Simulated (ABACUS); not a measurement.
Electronic-structure run, with input and output: HfS2 (part 2 of 2)

Continued. System: HfS2 (3 atoms in the cell). Method: Kohn-Sham DFT of a periodic cell, SOGGA, GBRV ultrasoft 1.5 PBEsol, no spin polarisation (ABACUS 3.10.1); cutoff 544.23 eV, fermi-dirac of 0.05 eV. The structure derives from a Materials Project entry. It belongs to a series of runs on one base structure; here: bands on the converged density.

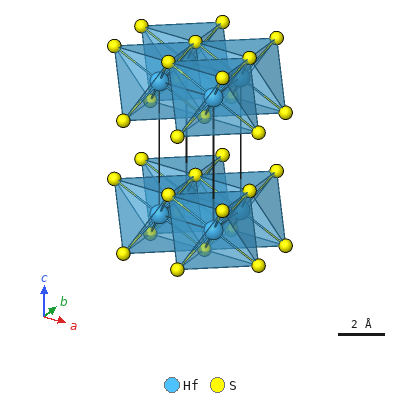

*The input geometry (polyhedral view of the cell of the calculation, seen slightly off an axis; polyhedra are completed across the faces of the cell).*

The program's output, continued:
```
 Density error is 0.00000000000
                          Error Threshold = 1.00000000000e-07
----------------------------------------------------------
     Energy           Rydberg                 eV
----------------------------------------------------------
 E_KohnSham     -206.4039015599      -2808.2691506458
 E_KS(sigma->0) -206.4039014357      -2808.2691489554
 E_Harris       -206.4039015599      -2808.2691506458
 E_band         -16.2565537672       -221.1817610779
 E_one_elec     -58.3187299713       -793.4670277325
 E_Hartree      36.5607325252        497.4342853960
 E_xc           -91.5291633926       -1245.3181553120
 E_Ewald        -93.1167404727       -1266.9182496165
 E_entropy(-TS) -0.0000002485        -0.0000033808
 E_descf        0.0000000000         0.0000000000
 E_exx          0.0000000000         0.0000000000
 E_Fermi        0.5361963241         7.2953252542
----------------------------------------------------------

 charge density convergence is achieved
 final etot is -2808.2691506 eV
 EFERMI = 7.2953252542 eV

 STATE ENERGY(eV) AND OCCUPATIONS    NSPIN == 1
 1/24 kpoint (Cartesian) = 0.0000 0.0000 0.0000 (1979 pws)
       1       -55.1577      0.0215054
       2       -23.8307      0.0215054
       3       -23.7101      0.0215054
       4       -23.7101      0.0215054
       5       -6.27429      0.0215054
       6       -4.58689      0.0215054
       7        2.11468      0.0215054
       8        3.96589      0.0215054
       9        3.96589      0.0215054
      10        6.65289      0.0215053
      11        6.68829      0.0215053
      12        6.68829      0.0215053
      13        8.70841    1.14460e-14
      14        8.70841    1.14460e-14
      15        9.38338    1.57009e-20
      16        12.0583    9.16071e-44
      17        12.3138    5.52667e-46
      18        12.3138    5.52665e-46
      19        12.3939    1.11403e-46
      20        16.1813    1.41347e-79
      21        16.1813    1.41347e-79
      22        18.2361        0.00000

 2/24 kpoint (Cartesian) = 0.050000 0.028868 0.0000 (1994 pws)
       1       -55.1575      0.0215054
       2       -23.8299      0.0215054
       3       -23.7151      0.0215054
       4       -23.7112      0.0215054
       5       -6.24441      0.0215054
       6       -4.59157      0.0215054
       7        2.15014      0.0215054
       8        3.92289      0.0215054
       9        3.98242      0.0215054
      10        6.47376      0.0215054
      11        6.60526      0.0215054
      12        6.67677      0.0215053
      13        8.73789    6.34727e-15
      14        8.80795    1.56331e-15
      15        9.42929    6.26889e-21
      16        12.0101    2.39952e-43
      17        12.1923    6.28229e-45
      18        12.3001    7.26974e-46
      19        12.8078    2.83137e-50
      20        16.1274    4.14699e-79
      21        16.2847    1.78530e-80
      22        18.1195        0.00000

 3/24 kpoint (Cartesian) = 0.10000 0.057735 0.0000 (1998 pws)
       1       -55.1571      0.0215054
       2       -23.8272      0.0215054
       3       -23.7292      0.0215054
       4       -23.7145      0.0215054
       5       -6.15660      0.0215054
       6       -4.60508      0.0215054
       7        2.25460      0.0215054
       8        3.81278      0.0215054
       9        4.02937      0.0215054
      10        5.95765      0.0215054
      11        6.40239      0.0215054
      12        6.71654      0.0215052
      13        8.73301    6.99765e-15
      14        9.05712    1.07107e-17
      15        9.57070    3.70621e-22
      16        11.8015    1.55653e-41
      17        12.2750    1.20115e-45
      18        12.5561    4.34947e-48
      19        13.3558    4.92282e-55
      20        16.0068    4.62675e-78
      21        16.5790    4.95993e-83
      22        17.7139        0.00000

 4/24 kpoint (Cartesian) = 0.15000 0.086603 0.0000 (1990 pws)
       1       -55.1564      0.0215054
       2       -23.8229      0.0215054
       3       -23.7510      0.0215054
       4       -23.7193      0.0215054
       5       -6.01647      0.0215054
       6       -4.62587      0.0215054
       7        2.42105      0.0215054
       8        3.67593      0.0215054
       9        4.09873      0.0215054
      10        5.32019      0.0215054
      11        6.15685      0.0215054
      12        6.70318      0.0215052
      13        8.64487    4.07919e-14
      14        9.37007    2.04900e-20
      15        9.77060    6.80136e-24
      16        11.7505    4.32098e-41
      17        12.2749    1.20313e-45
      18        13.0786    1.25702e-52
      19        13.9381    4.30607e-60
      20        15.9162    2.83243e-77
      21        17.0225    6.96759e-87
      22        17.0641    3.03123e-87

 5/24 kpoint (Cartesian) = 0.20000 0.11547 0.0000 (1998 pws)
       1       -55.1555      0.0215054
       2       -23.8177      0.0215054
       3       -23.7784      0.0215054
       4       -23.7255      0.0215054
       5       -5.83376      0.0215054
       6       -4.65111      0.0215054
       7        2.63160      0.0215054
       8        3.55050      0.0215054
       9        4.17729      0.0215054
      10        4.67177      0.0215054
      11        5.92152      0.0215054
      12        6.58133      0.0215054
      13        8.51024    6.02456e-13
      14        9.68487    3.77772e-23
      15        9.99543    7.58101e-26
      16        11.8770    3.44009e-42
      17        12.3342    3.67373e-46
      18        13.6562    1.20906e-57
      19        14.3838    5.79189e-64
      20        15.9843    7.26486e-78
      21        16.3696    3.26779e-81
      22        17.5413        0.00000

 6/24 kpoint (Cartesian) = 0.25000 0.14434 0.0000 (2000 pws)
       1       -55.1545      0.0215054
       2       -23.8138      0.0215054
       3       -23.8065      0.0215054
       4       -23.7324      0.0215054
       5       -5.62310      0.0215054
       6       -4.67620      0.0215054
       7        2.82802      0.0215054
       8        3.47261      0.0215054
       9        4.10298      0.0215054
      10        4.24810      0.0215054
      11        5.72730      0.0215054
      12        6.34214      0.0215054
      13        8.36484    1.10380e-11
      14        9.96967    1.26907e-25
      15        10.2366    6.08917e-28
      16        12.1535    1.36369e-44
      17        12.4668    2.59365e-47
      18        14.0633    3.52283e-61
      19        14.5900    9.37675e-66
      20        15.6876    2.74261e-75
      21        16.4443    7.33185e-82
      22        17.8655        0.00000

[... levels at 18 further k points ...]

 --------------------------------------------
 !FINAL_ETOT_IS -2808.269150645822 eV
 --------------------------------------------

 Output bands in file: OUT.HfS2/BANDS_1.dat
```

Standard output:
```
ABACUS v3.10.1

               Atomic-orbital Based Ab-initio Computation at UStc

 dft_functional readin is: GGA_X_SOGGA+GGA_C_PBE
 dft_functional in pseudopot file is: PBEsol
 Please make sure this is what you need
 dft_functional readin is: GGA_X_SOGGA+GGA_C_PBE
 dft_functional in pseudopot file is: PBEsol
 Please make sure this is what you need

%%%%%%%%%%%%%%%%%%%%%%%%%%%%%%%%%%%%%%%%%%%%%%%%%%%%%%%%%%%%%%%%%%%%%%%%%%%%%%%%%%%%%%%%%%%%%%%%%%%%%%%%%
 Warning: the number of valence electrons in pseudopotential > 4 for Hf: [Xe] 4f14 5d2 6s2
 Pseudopotentials with additional electrons can yield (more) accurate outcomes, but may be less efficient.
 If you're confident that your chosen pseudopotential is appropriate, you can safely ignore this warning.
%%%%%%%%%%%%%%%%%%%%%%%%%%%%%%%%%%%%%%%%%%%%%%%%%%%%%%%%%%%%%%%%%%%%%%%%%%%%%%%%%%%%%%%%%%%%%%%%%%%%%%%%%

 UNIFORM GRID DIM        : 27 * 27 * 48
 UNIFORM GRID DIM(BIG)   : 40 * 40 * 72
 UNIFORM GRID DIM(DENSE) : 40 * 40 * 72
func,idGGA_X_SOGGA 150
func,idGGA_C_PBE 130
 ---------------------------------------------------------
 ---------------------------------------------------------
 SPIN    KPOINTS         PROCESSORS  THREADS
 1       93              4           4
 ---------------------------------------------------------
 Use plane wave basis
 ---------------------------------------------------------
 ELEMENT NATOM       XC
 Hf      1
 S       2
 ---------------------------------------------------------
 Initial plane wave basis and FFT box
 ---------------------------------------------------------
 -------------------------------------------
 NONSELF-CONSISTENT :
 -------------------------------------------
 START CHARGE      : file
 ITER       ETOT/eV          EDIFF/eV         DRHO
 DA1     -2.80826915e+03   0.00000000e+00   0.0000e+00
```

The run was set up as follows.

Input file:
```
INPUT_PARAMETERS
suffix              HfS2
calculation         nscf
basis_type          pw
pseudo_dir          ./
symmetry            -1
dft_functional      GGA_X_SOGGA+GGA_C_PBE
ecutwfc             40.0
pseudo_rcut         10
nspin               1
nbands              22
ks_solver           dav
smearing_method     fd
smearing_sigma      0.00367493
scf_thr             1e-08
scf_nmax            100
mixing_type         broyden
mixing_beta         0.7
ecutrho             320.0
init_chg            file
pw_diag_thr         1e-07
out_band            1
kpar                4
```

File STRU:
```
ATOMIC_SPECIES
Hf 178.4900 hf_pbesol_v1.uspp.F.UPF
S 32.0600 s_pbesol_v1.4.uspp.F.UPF

LATTICE_CONSTANT
6.8779684858

LATTICE_VECTORS
1.0000000000 0.0000000000 0.0000000000
-0.5000000000 0.8660254038 0.0000000000
0.0000000000 0.0000000000 1.6637695596

ATOMIC_POSITIONS
Cartesian

Hf
0.0
1
0.0000000000 0.0000000000 0.0000000000 1 1 1

S
0.0
2
-0.0000000001 0.5773502692 0.3927293938 1 1 1
0.5000000000 0.2886751346 1.2710401658 1 1 1
```

File KPT:
```
K_POINTS
12
Line
0.00000000 0.00000000 0.00000000 10 // G
0.50000000 0.00000000 0.00000000 10 // M
0.33333333 0.33333333 0.00000000 10 // K
0.00000000 0.00000000 0.00000000 10 // G
0.00000000 0.00000000 0.50000000 10 // A
0.50000000 0.00000000 0.50000000 10 // L
0.33333333 0.33333333 0.50000000 10 // H
0.00000000 0.00000000 0.50000000 1 // A
0.50000000 0.00000000 0.50000000 10 // L
0.50000000 0.00000000 0.00000000 1 // M
0.33333333 0.33333333 0.00000000 10 // K
0.33333333 0.33333333 0.50000000 1 // H
```

Command:
```bash
OMP_NUM_THREADS=1 mpirun -np 4 abacus > log
```

Summary:

```json
{"quantity": "outcome", "value": "converged"}
{"quantity": "space group (tolerance 0.01 Å)", "value": "P-3m1 (164)"}
{"quantity": "electrons treated", "value": "24"}
{"quantity": "Fermi energy of the self-consistent step", "value": "7.282 eV"}
{"quantity": "gap on the band path", "value": "1.11 eV"}
{"quantity": "hardware", "value": "4 threads of AMD EPYC (Zen 3), 16 GiB of memory available, shared host"}
```

Remarks:

Spin–orbit coupling is left out, which matters for Hf.
